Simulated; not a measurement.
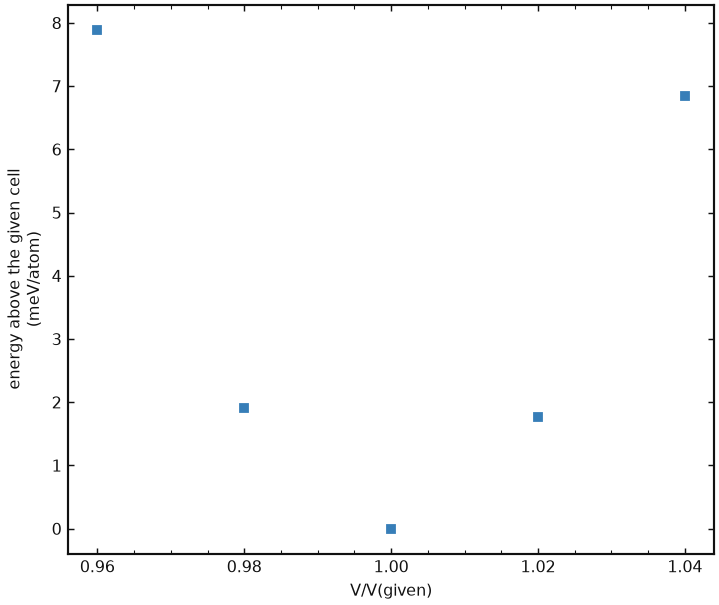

The figure shows the energy above the given cell against V/V(given).

How it was computed, with an electronic-structure code: plane-wave density functional theory, PAW datasets, Gaussian smearing 0.05 eV: equation of state, the given zero-pressure cell scaled in volume with shape and atoms relaxed (as far as symmetry leaves them free). Level: revPBE with D3(BJ), no spin polarisation. The state reached is without moments.

> For which of these solids was it computed?
A. Li₂S, Fm-3m (No. 225), 13.9 Å³/atom
B. NbAs₂, C2/m (No. 12), 17.2 Å³/atom
C. PbS, Fm-3m (No. 225), 25.9 Å³/atom

C, PbS: energy above the given cell from 0.00 meV/atom to 7.89 meV/atom. The others give: NbAs₂, energy above the given cell from 0.00 meV/atom to 13.21 meV/atom; Li₂S, energy above the given cell from 0.00 meV/atom to 3.42 meV/atom.

For PbS, limits of the calculation: a gap on the mesh alone may be smaller or close between its points; no spin-orbit coupling, which matters for these elements.

Cost: 15 of the runs behind this (inputs of 2 to 6 atoms) needed 0.39 to 28 s of wall time each (median 0.6 s), on 4 threads of Arm Neoverse V1 or Arm Neoverse V2. The hosts were shared with other jobs. The program was a development build.
